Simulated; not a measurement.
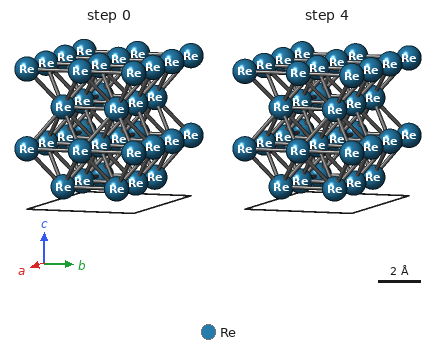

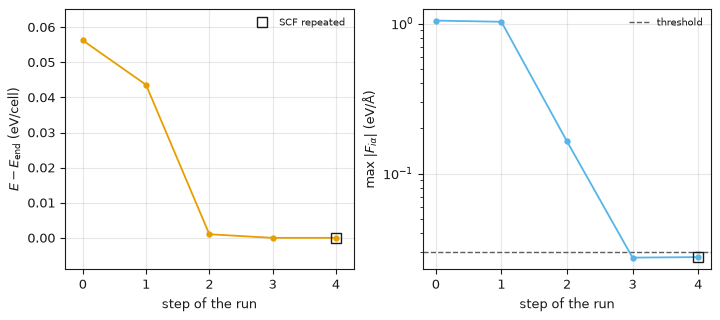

First and last geometry of a constrained relaxation of a slab of composition Re (cut from the Fm-3m phase), with the history of the run. The picture is a ball-and-stick view of the 3 × 2 repeat of the cell, outlined in the plane, without the vacuum, seen slightly off an axis.

Case: clean slab, lower half held. The slab is the (1 0 0) face of Re. 2 atoms are held fixed.

Theory: DFT PBEsol, scalar-relativistic, plane waves, PAW. Set-up: plane-wave cutoff 420 eV; k-point mesh 10 × 10 × 1; occupations gaussian; smearing width 0.1 eV; no spin polarisation; dipole correction; atoms relaxed in a fixed cell; force threshold 0.03 eV/Å; at most 70 steps.

Did the run converge, and what did it change?

It converged. The energy falls by 56.2 meV per cell of the calculation in 3 accepted moves (4 points after the start). Largest force component left free by the constraints: 1 eV/Å at the start, 0.028 eV/Å at the end. 1 step only repeated the SCF at the same geometry. The atom that moves furthest is a Re atom (0.11 Å along the normal (−c)). The cell doesn't change. Near-neighbour distances that change, for instance: Re–Re 2.744 → 2.678 Å, Re–Re 2.744 → 2.732 Å. The run took roughly 50 core-seconds on a shared host.
